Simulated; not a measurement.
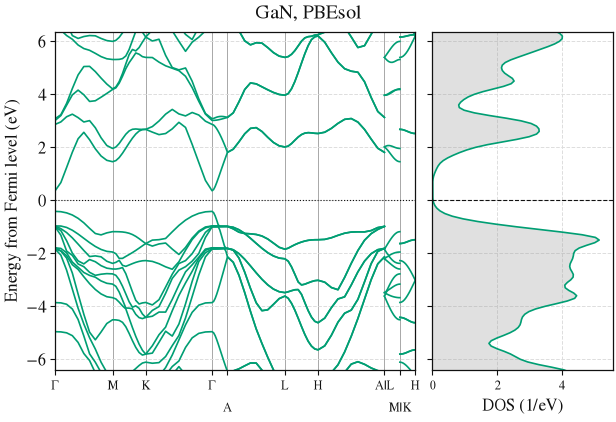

Band structure and density of states. Energies are counted from the Fermi level. The DOS curve is built from the levels of the k mesh with Gaussians 0.55 eV wide, which also blur the band edges; ripples of that width can come from the mesh.

Which Bravais lattice do the labels of the path belong to?

A hexagonal (primitive) lattice: the path Γ–M–K–Γ–A–L–H–A|L–M|K–H runs through the special points of its Brillouin zone.

The material is GaN, space group P6_3mc, 8 atoms in the cell; a = 3.212 Å, c = 10.357 Å (hexagonal axes).

Method: PBEsol, built-in PAW, no spin polarisation, no spin-orbit coupling, 10×10×3 k mesh, 420 eV cutoff.

Metal, semiconductor or insulator, and what is the gap?

The bands leave a gap. The gap along this path is 0.78 eV and direct: both edges lie at Γ.

How much do the top valence band and the lowest conduction band disperse along the path?

The top valence band spans 1.4 eV and the lowest conduction band 2.7 eV.

What are the direct gaps at L, Γ and A?

The direct gaps are 3.86 eV at L, 0.78 eV at Γ and 2.79 eV at A.

How many bands meet at the valence-band top?

The top valence level at Γ is a single band, not degenerate (spin aside).

The PAW data sets were made with another functional. LDA, GGA and most meta-GGA functionals understate gaps. The cell is at −6 GPa in this functional. The usual form of GaN is wurtzite.

The PBEsol band structure behind this (8 atoms in its input) took 6.4 s on 4 threads of Intel Xeon 6975P-C (Granite Rapids), with a peak memory of 0.62 GiB. Launch command: `dft run input.yaml --threads 4 --pin off --max-ram 11264MiB --backend cpu --events-out ev --progress --plain --runs-dir out`. The host was shared, and the program was a development build.
